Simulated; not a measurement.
System: BiOCl, space group P4/nmm (No. 129), 6 atoms in the cell, relaxed with r2SCAN+rVV10; a = 3.887 Å, c = 7.372 Å (tetragonal axes). Starting point: PBE, built-in PAW set, no spin polarisation, no spin-orbit coupling, 4×4×2 k mesh, 420 eV cutoff, fixed occupations. Many-body step: G0W0 with empty bands 332, screening cutoff 120 eV and frequency treatment contour deformation.

In PBE the smallest gap over these k points is 2.69 eV, with direct gaps of 3.01 eV at Z, 4.25 eV at (0.00, 0.25, −0.50) and 4.52 eV at R.

Question: What does G0W0 give?

Answer: Over the k points that were corrected, the smallest gap goes from 2.69 eV in PBE (R to Z) to 3.56 eV in G0W0 ((0.00, 0.25, −0.50) to Z), a change of +0.87 eV (+32 %). Counted from the valence top, the lowest empty level moves by +0.87 eV at Z, +1.07 eV at (0.00, 0.25, −0.50) and +1.03 eV at R; over the 12 points that were corrected the shifts run from +0.87 to +1.11 eV: a spread of 0.24 eV on a mean of 1.03 eV, so one scissor shift describes this level only roughly. The top filled level also moves against the valence top, by +0.29 eV at M. The quasiparticle weight (renormalisation factor) lies between 0.73 and 0.81 for the top filled and first empty levels.

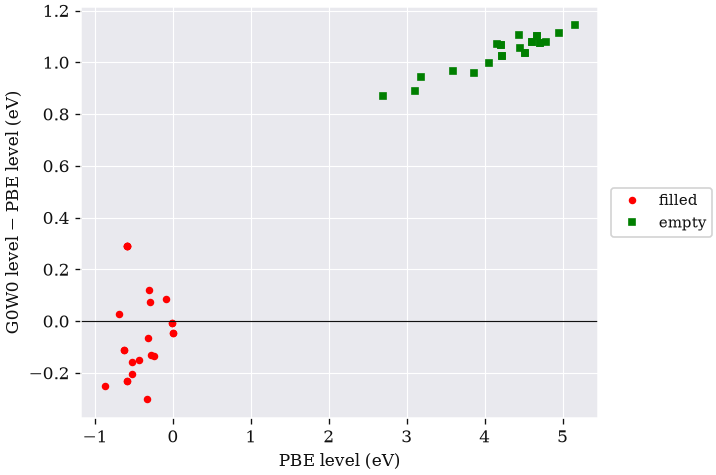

Change of each level from PBE to G0W0 against its PBE energy, both sets counted from their own valence top.

| k point | PBE direct gap (eV) | G0W0 direct gap (eV) |
| --- | --- | --- |
| Z | 3.01 | 3.76 |
| (0.00, 0.25, −0.50) | 4.25 | 5.23 |
| R | 4.52 | 5.59 |

The k mesh is coarse (spacing up to 0.43 Å⁻¹), so the values aren't converged. Spin-orbit coupling is left out, which matters for Bi. Bands, cutoffs and mesh are finite, so these values aren't at the basis limit.
